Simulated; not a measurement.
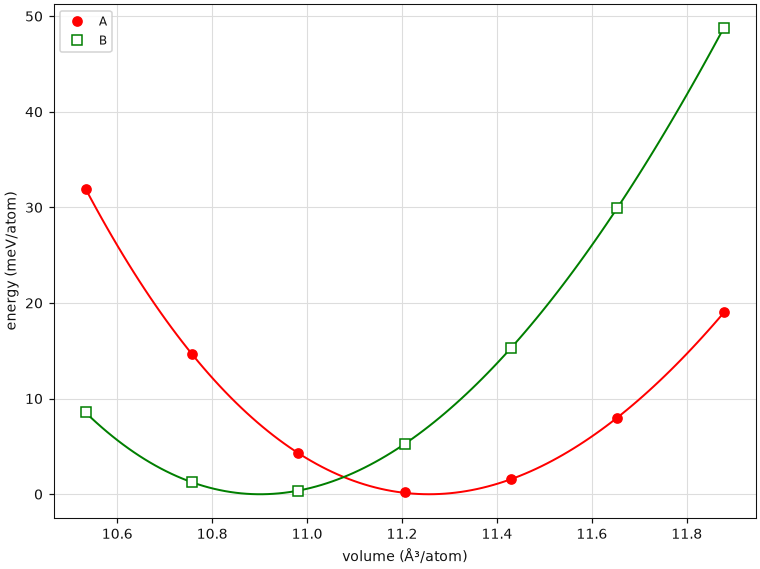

The figure compares two calculations of the energy against volume, each curve from its own zero. The first is for AlCo, space group Pm-3m (No. 221).

The cell holds 2 atoms.

Computed with an electronic-structure code: plane-wave DFT, collinear spins; energies at scaled volumes of the given cell, shape and fractions fixed, counted from the fit's minimum, third-order Birch-Murnaghan fit. Level: LDA, collinear spin.

- k mesh: 9×9×9
- occupations: Fermi–Dirac
- smearing width: 0.05 eV
- potentials: built-in PAW
- wave cutoff: 420 eV
- density cutoff: 1680 eV

In the second, the level changes from LDA to r2SCAN. The second calculation uses wave cutoff 500.0 eV.

Q: Which of A and B is the second calculation, and what did the change do?

A: A. The equilibrium volume rises from 10.90 to 11.26 Å³/atom (+3.3 %) and the bulk modulus falls from 208 to 196 GPa (−5.8 %).

For r2SCAN, limits of the calculation: state may lie high.

V0 and the bulk modulus come from third-order Birch–Murnaghan fits.

Time and hardware: 16 timed runs behind this (inputs of 2 atoms) took 2 to 49 s of wall time each (median 5.5 s), on one thread of Intel Xeon at 2.3 GHz. For example: LDA single point (7 runs), 2 to 3.8 s each; r2SCAN equation of state, 49 s. This isn't a like-for-like benchmark. The hosts were shared, and the program was a development build.
